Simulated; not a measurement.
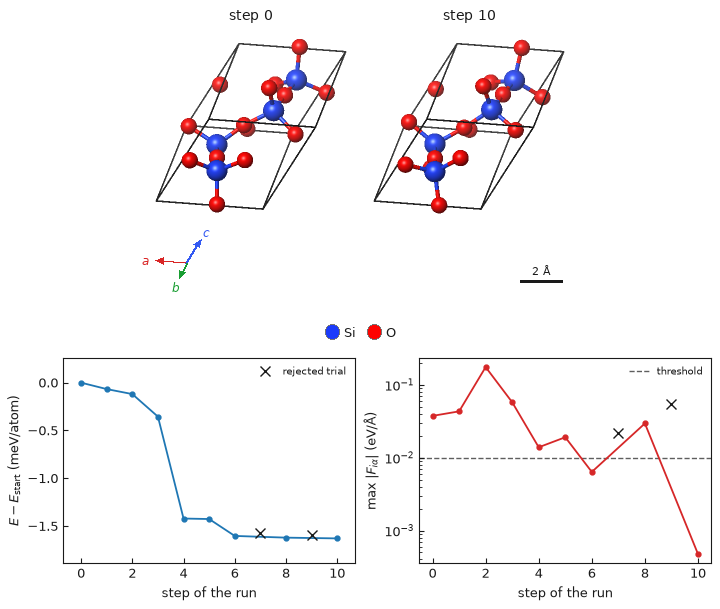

First and last geometry of a relaxation of crystalline SiO2 (set up in P2_1), with the history of the run. Style: ball-and-stick. Shown: the cell of the calculation, from a free direction.

Case: the database's cell, atoms relaxed.

Level of theory: DFT PBE, scalar-relativistic, plane waves, PAW. (plane-wave cutoff 420 eV; k-point mesh 6 × 4 × 6; occupations gaussian; smearing width 0.02 eV; no spin polarisation; atoms relaxed in a fixed cell; force threshold 0.01 eV/Å; at most 40 steps)

What do the curves and the structures tell?

It converged. After 8 accepted moves (10 points after the start) the energy has fallen by 1.6 meV per atom. Largest force component: 0.038 eV/Å at the start, 0.00048 eV/Å at the end. The line search rejected the trial steps at points 7, 9 of the run, counted from 0. The forces were under the threshold at step 6, but the run went on from there. The largest moves, 0.26 Å, are those of O atoms. Largest moves by element: O 0.26 Å, Si 0.06 Å. The cell doesn't change. Among the contacts that change: O–Si 1.618 → 1.625 Å. Among the angles between lasting bonds that change: Si–O–Si 170.2° → 158.9°. The space group stays P2_1 (No. 4).

Time and hardware: the PBE relaxation behind this (12 atoms in its input) took 2.9 min of wall time on 2 threads of Intel Xeon at 2.6 GHz (Ice Lake), with a peak memory of 0.71 GiB. Command: `dft run input.yaml --threads 2 --pin off --max-ram 5120MiB --backend cpu --events-out ev --progress --plain --runs-dir out`. The host was shared with other jobs. The program was a development build.
